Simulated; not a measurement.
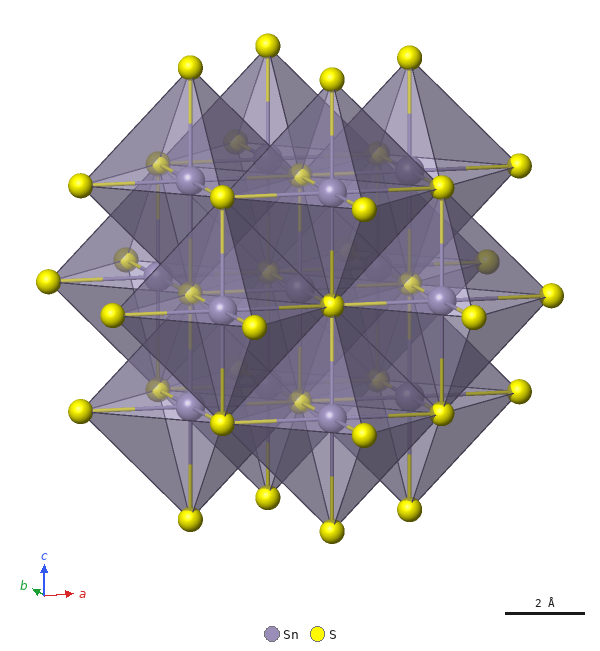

The starting point is a symmetric starting cell of SnS. The picture is a polyhedral view of the conventional cell (4 times the calculation's cell), seen slightly off an axis. Lengths and directions refer to the drawn axes.

Computed with DFT r2SCAN, scalar-relativistic, plane waves, PAW. Settings: plane-wave cutoff 500 eV; k-point mesh 8 × 8 × 8; occupations gaussian; smearing width 0.02 eV; no spin polarisation.

Change: All lengths are scaled by −2.1 % (volume −6.1 %), the atoms keeping their fractional coordinates. No relaxation follows. The starting cell wasn't computed here and needn't be at equilibrium, so pressure and forces aren't due to the change alone.

> What is the effect?

Near-neighbour distances before and after: S–Sn 2.900 → 2.840 Å. The space group stays Fm-3m (No. 225). The pressure is 4.4 GPa (not all of it need come from the change, since the unchanged cell can be under pressure at this level too). All forces vanish by symmetry.

Drawn alike, the variant:

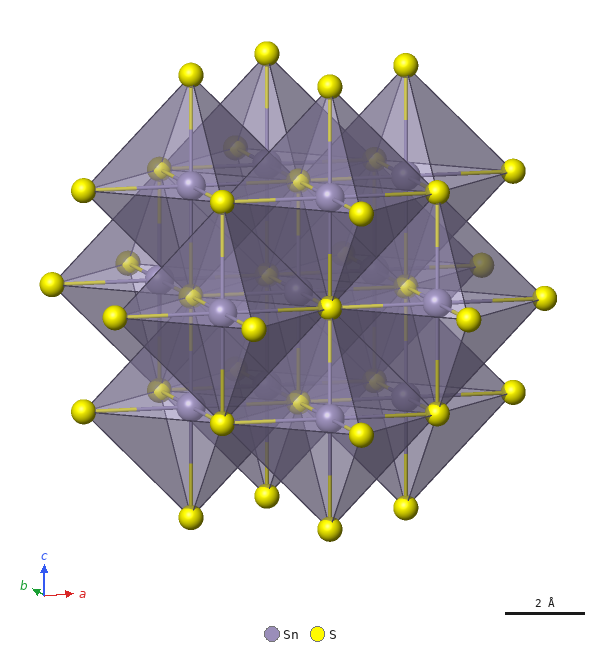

Run time: the r2SCAN single point behind this (2 atoms in its input) took 3.8 s on one thread (processor not recorded). Launch command: `dft run input.yaml --threads 1 --pin off --max-ram 1331MiB --backend cpu --events-out ev --progress --plain --runs-dir out`. The program was a development build.
